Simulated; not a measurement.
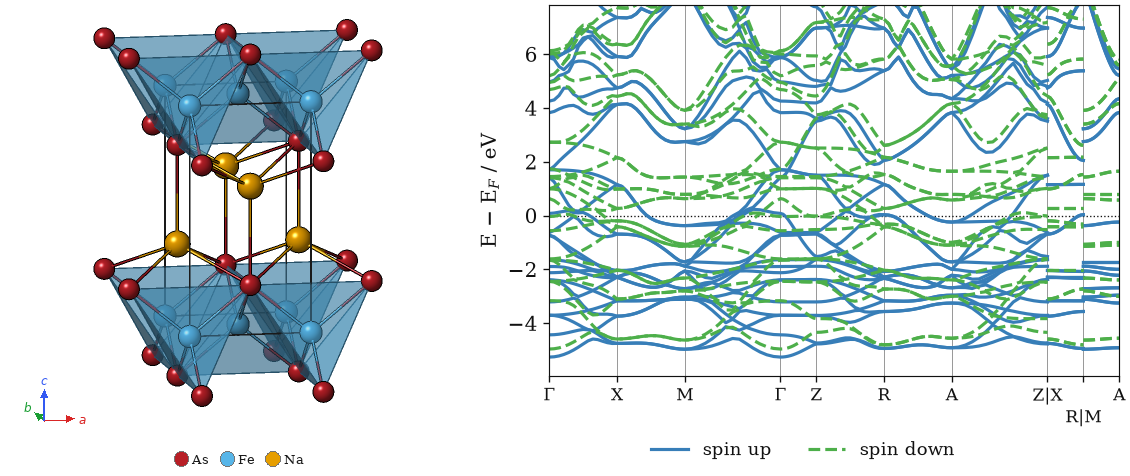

What does this figure show?

Band structure of NaFeAs, space group P4/nmm (No. 129), 6 atoms in the cell (a = 3.877 Å, c = 7.322 Å (tetragonal axes)), beside the structure. revPBE, built-in PAW, collinear spin, ferromagnetic start, no spin-orbit coupling, 7×7×4 k mesh, 420 eV cutoff, Fermi-Dirac smearing of 0.05 eV. Energies are counted from the Fermi level.

A metal: bands cross the Fermi level along this path. At M the nearest levels lie 0.37 eV below and 0.63 eV above the Fermi level.

The run ends ferromagnetic, with 4.74 μB a cell. Spin-orbit coupling is left out, which matters for As. The magnetic state is the one that this start led to; another may lie lower. The PAW data sets were made with another functional. The cell is a database's computed one. Bands are joined in order of energy, so crossings between the computed points show as kinks or gaps.

Run time: the revPBE band structure behind this (6 atoms in its input) took 16 s (wall time) on 2 threads of AMD EPYC 9R45 (Zen 5), with a peak memory of 0.94 GiB. The host was shared, so the time is rough. The program was a development build.
